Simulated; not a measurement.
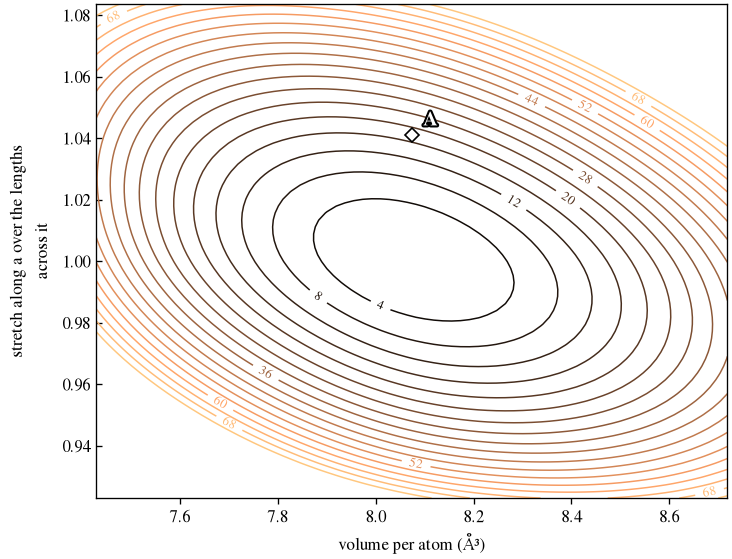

BN (Fmm2, No. 42; 2 atoms in the cell). 
- The energy is mapped over volume and the cell's shape.
- First axis: volume per atom. Second axis: stretch along a over the lengths across it, relative to the relaxed cell.
- Relaxed at each point: the atoms inside the fixed cell.
- The grid has 5 × 5 points.
- Points are written as (first, second).
- All energies are given in meV/atom relative to the lowest grid point.
- The calculation used DFT LDA+D3(BJ), scalar-relativistic, plane waves, PAW. Settings: cutoff 520 eV, k-mesh 12×12×12, gaussian smearing 0.05 eV, no spin polarisation.

Drawn: contour lines labelled in meV/atom (none above 72), the point A. Between grid points the surface is interpolated.

Which way does the force act at A, and how strong is it?

A, at (8.074 Å³, 1.041), is not a stationary point. The computed force is 32 meV/atom for each Å³ towards smaller values of volume per atom and 840 meV/atom for each unit towards smaller values of the second coordinate.

PAW datasets: the set soft_1.

Timing: the run behind this (2 atoms in its input) took 4.7 min on one thread of Intel Xeon 6975P-C (Granite Rapids). The command was `dft run input.yaml --threads 1 --pin off --max-ram 2048MiB --backend cpu --events-out ev --progress --plain --runs-dir out`. The host was shared, so the time is rough. The program was a development build.
